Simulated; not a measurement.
## Electronic structure of MnAs in real space

Input

```
crystal:
  lattice:
    - [3.3007567741, 0.0, 0.0]
    - [-1.6503783871, 2.8585392181, 0.0]
    - [0.0, 0.0, 5.0954372973]
  atoms:
    - { symbol: Mn, position: [0.0, 0.0, 0.0], spin: 1.95 }
    - { symbol: Mn, position: [0.0, 0.0, 0.5], spin: 1.95 }
    - { symbol: As, position: [0.6666666667, 0.3333333333, 0.75] }
    - { symbol: As, position: [0.3333333333, 0.6666666667, 0.25] }
basis:
  ecutwfc: 420
kpoints:
  mp_grid: { grid: [12, 12, 8] }
hamiltonian:
  xc: pbe
scf:
  occupations: { method: gaussian, width: 0.1 }
output:
  forces: true
  stress: true
  eigenvalues: true
  populations: true
  write_density: true
  write_potential: true
  elf: true
  volumetric_format: npy
magnetization:
  spin_polarized: true
relax:
  adjacent_minimum: "off"
  f_tol: 0.008
  max_steps: 50
  cell: { stress_tol: 0.08, p_target: 50.0 }
```

Command:

```sh
dft run input.yaml --threads 1 --pin off --max-ram 2560MiB --backend cpu --events-out ev --progress --plain --runs-dir out
```

Below, planes, directions and counts refer to the conventional cell (a = 3.10 Å, b = 3.10 Å, c = 5.55 Å, α = 90.00°, β = 90.00°, γ = 120.00°).

The fields are those of the relaxed geometry.

Space group P6₃/mmc; a cell that goes back to a database of computed crystals (as listed there, or changed since), not necessarily the ambient phase; computed pressure about 50 GPa in this cell; the SCF solution may not be the lowest one; the program warned that another magnetic order may lie lower; spin-polarised.

Method: DFT PBE, scalar-relativistic, plane waves, PAW.

The density is the valence pseudo-density of a PAW calculation; it isn't the true density close to the nuclei.

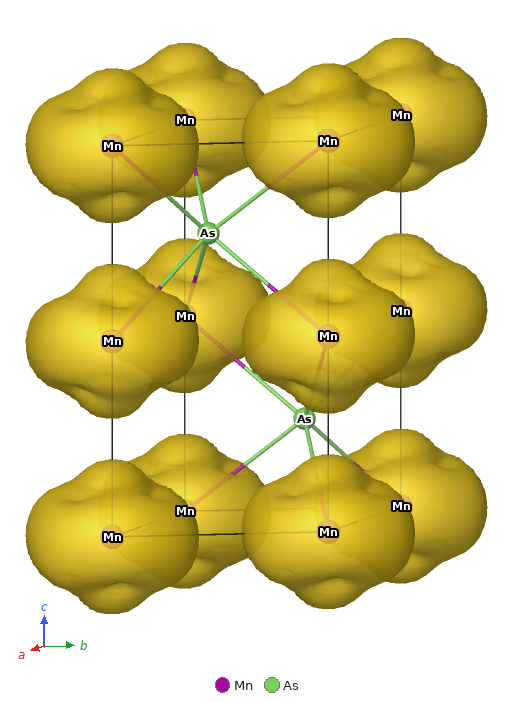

Figure 1. Isosurfaces of the spin density at +0.015 (yellow) and −0.015 e/Å³ (cyan), seen slightly off an axis. Sticks mark near contacts.

Question: Which atoms carry the moments, and with what signs?

Answer: The largest spin moments sit on Mn: +0.9 μB (×2) in one cell of 4 atoms: parallel moments (a ferromagnetic arrangement) in this solution. The cell of the calculation (4 atoms) carries 1.7 μB of net spin moment. Only one sign reaches the isovalue.

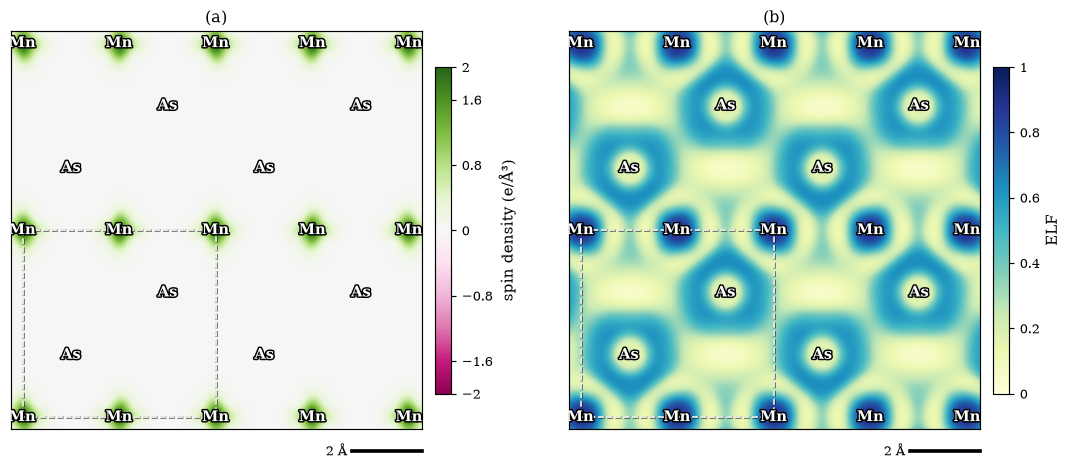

Figure 2. (a) spin density (up minus down); (b) ELF on the (110) plane of the conventional cell.

Question: Interpret the plot.

Answer: The section cuts through Mn and As sites.
Mn–As (2.26 Å): the ELF is about 0.40 at the midpoint.
The features right at Mn lie inside the PAW spheres, where the map follows smoothed inner orbitals and isn't to be read closely.

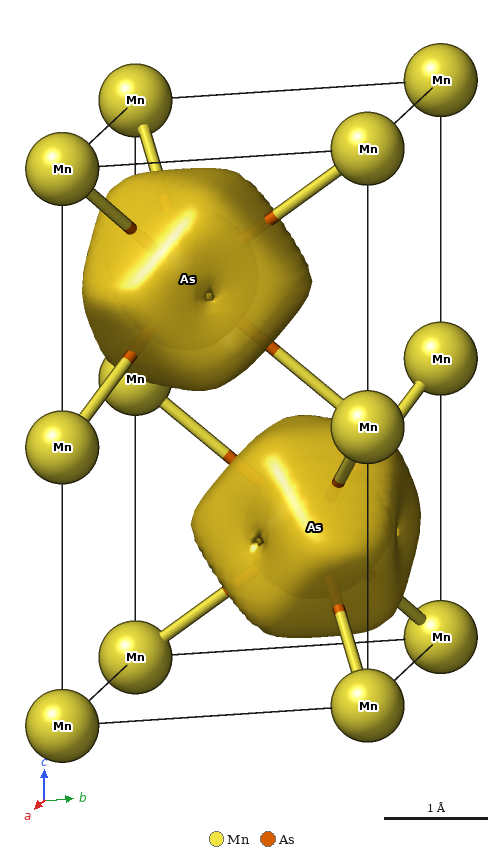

Figure 3. Isosurface of the electron localisation function at 0.55 (yellow), seen slightly off an axis. Only the valence region is drawn (cores and ρ < 0.01 e/Å³ removed). Sticks mark near contacts.

Question: Describe the localisation domains.

Answer: The ELF exceeds this value in two regions wrapped around As (the valence shell of each), counted in one cell of 4 atoms. Any copies at cell faces, edges or corners count once.

Timing: the run behind this (4 atoms in its input) took 5.2 min on one thread of Arm Neoverse V1, with a peak memory of 0.56 GiB. The host was shared with other jobs. The program was a development build.
